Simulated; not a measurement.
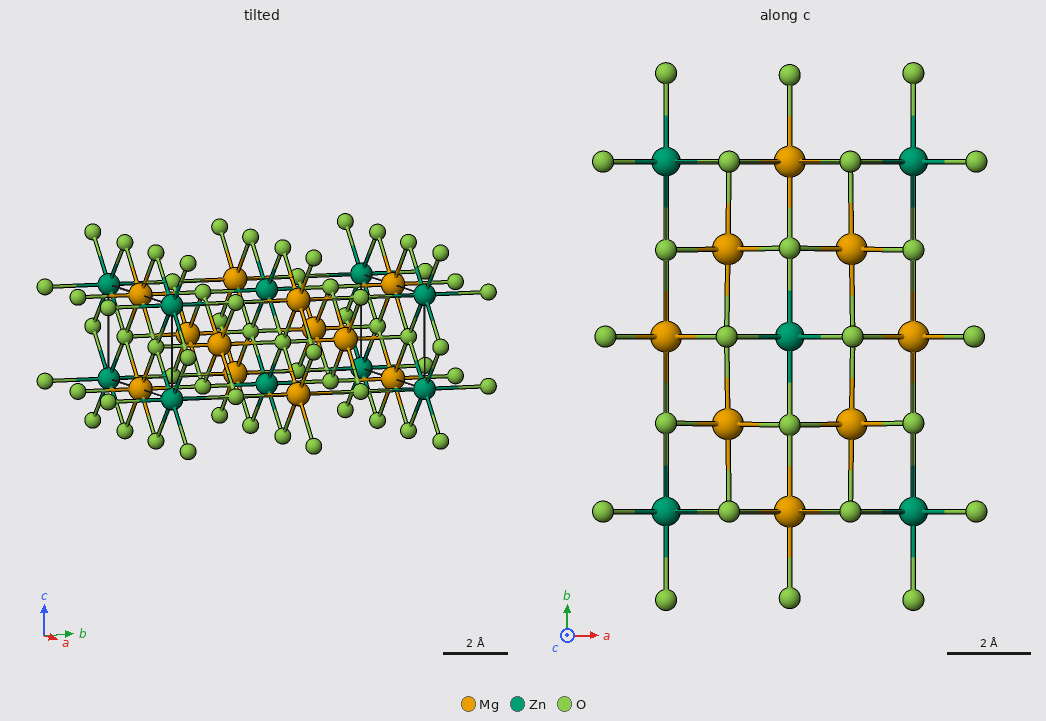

Drawn in the ball-and-stick manner and seen slightly off an axis and along the c axis. Lines trace the edges of the conventional unit cell. Some atoms of the next cells are drawn as well.

Mg3ZnO4, space group Cmmm (No. 65), a = 5.965 Å, b = 8.440 Å, c = 2.987 Å, α = 90.00°, β = 90.00°, γ = 90.00°. Its origin is a structure listed in the Materials Project. Earlier steps of the study, as a rule a relaxation of our own, may have changed the cell and positions, so they can lie some per cent off the listed ones. It was run through an electronic-structure code as a DFT input.

This one geometry was computed with an electronic-structure code (DFT, plane waves, PAW) at four levels of theory: PBE0, r2SCAN, PBE and HSE06. It was relaxed beforehand with r2SCAN.

Q: Which level gives the highest pressure at this volume, and what does that say about its equilibrium volume?

A: Highest: PBE (6.2 GPa), which points to the largest equilibrium volume. Lowest, with the smallest volume: PBE0 (0.0 GPa), r2SCAN (0.0 GPa) and HSE06 (-0.1 GPa). Levels within 0.5 GPa of each other can't be told apart.

Q: How does the band gap change with the level of theory?

A: PBE: a gap of 3.45 eV, indirect; r2SCAN: a gap of 4.21 eV, indirect; HSE06: a gap of 5.29 eV, indirect; PBE0: a gap of 6.02 eV, indirect.

Q: Collect the results in a table.

A:
| level | cutoff (eV) | k-mesh of the run's cell | gap (eV) | pressure (GPa) |
| --- | --- | --- | --- | --- |
| PBE0 | 420 | 4×4×6 | 6.02 | 0.0 |
| r2SCAN | 500 | 6×6×8 | 4.21 | 0.0 |
| PBE | 420 | 6×6×8 | 3.45 | 6.2 |
| HSE06 | 420 | 4×4×6 | 5.29 | -0.1 |

Gaps are taken on the k-mesh, the band path or extra points of each run.

Wall-clock times with 8 atoms in the input: PBE band structure, 8.7 s; r2SCAN single point, 14 s; HSE06 single point, 3.3 min; PBE0 single point, 3.4 min. They ran on 4 threads of Intel Xeon at 2.5 GHz (Skylake/Cascade Lake). Launch command: `dft run input.yaml --threads 4 --pin off --max-ram 6451MiB --backend cpu --events-out ev --progress --plain --runs-dir out`. This isn't a like-for-like benchmark. The hosts were shared with other jobs. The program was a development build.
